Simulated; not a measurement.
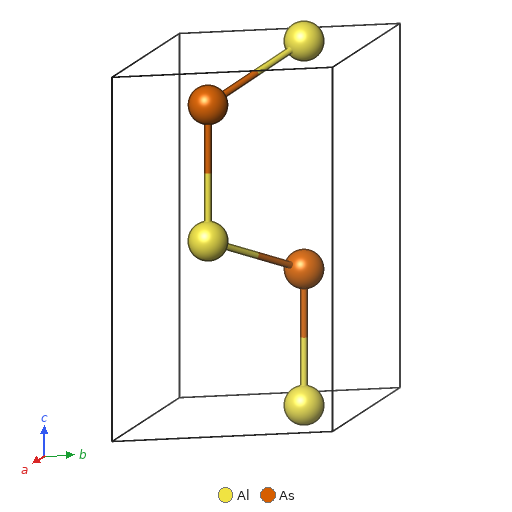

System: AlAs, space group P6_3mc (No. 186). The picture shows the conventional cell.

Structure:
```cif
data_structure
_symmetry_space_group_name_H-M 'P 1'
_symmetry_Int_Tables_number 1
_cell_length_a 3.8944
_cell_length_b 3.8944
_cell_length_c 6.4100
_cell_angle_alpha 90.000
_cell_angle_beta 90.000
_cell_angle_gamma 120.000
_cell_volume 84.19
loop_
_atom_site_label
_atom_site_type_symbol
_atom_site_fract_x
_atom_site_fract_y
_atom_site_fract_z
_atom_site_occupancy
Al1 Al 0.33333 0.66667 0.00101 1
Al2 Al 0.66667 0.33333 0.50101 1
As1 As 0.33333 0.66667 0.37499 1
As2 As 0.66667 0.33333 0.87499 1
```

Computed with an electronic-structure code: infrared-active and silent optical phonons at the zone centre of an insulator with atoms at rest in the given cell, intensity summed over the level, zero macroscopic field, imaginary frequencies are negative; PAW. Level: PBEsol, no spin polarisation.

```
    setting    value
wave cutoff   420 eV
     k mesh  12×12×4
occupations    fixed
   pressure    7 GPa
```

Describe the result: the infrared spectrum of the zone-centre phonons.

The strongest infrared line is at 386.0 cm⁻¹, followed by 383.9 (59 % of it).

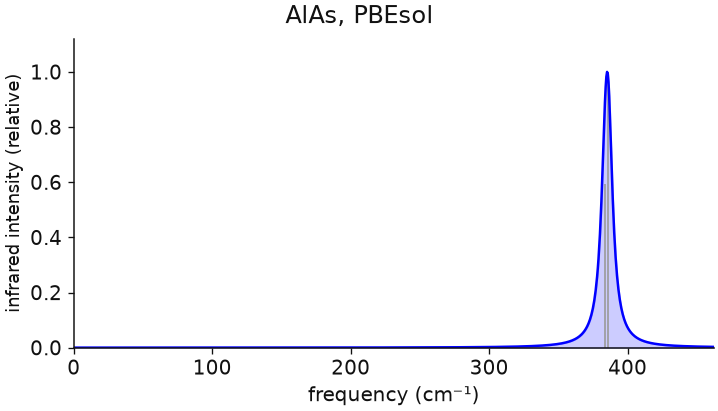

Lines are broadened by Lorentzians of 8 cm⁻¹ full width; the spectrum is scaled to its strongest line. These are zero-field (TO) frequencies; inactive modes don't show.

Limits of the calculation: response not fully shown to be converged on the k mesh.

Run time: the PBEsol phonon run behind this took 6.2 min on one thread of Arm Neoverse V1, with a peak memory of 1.5 GiB. Command: `dft run input.yaml --threads 1 --pin off --max-ram 3072MiB --backend cpu --events-out ev --progress --plain --runs-dir out`. The host was shared, so the time is rough. The program was a development build.
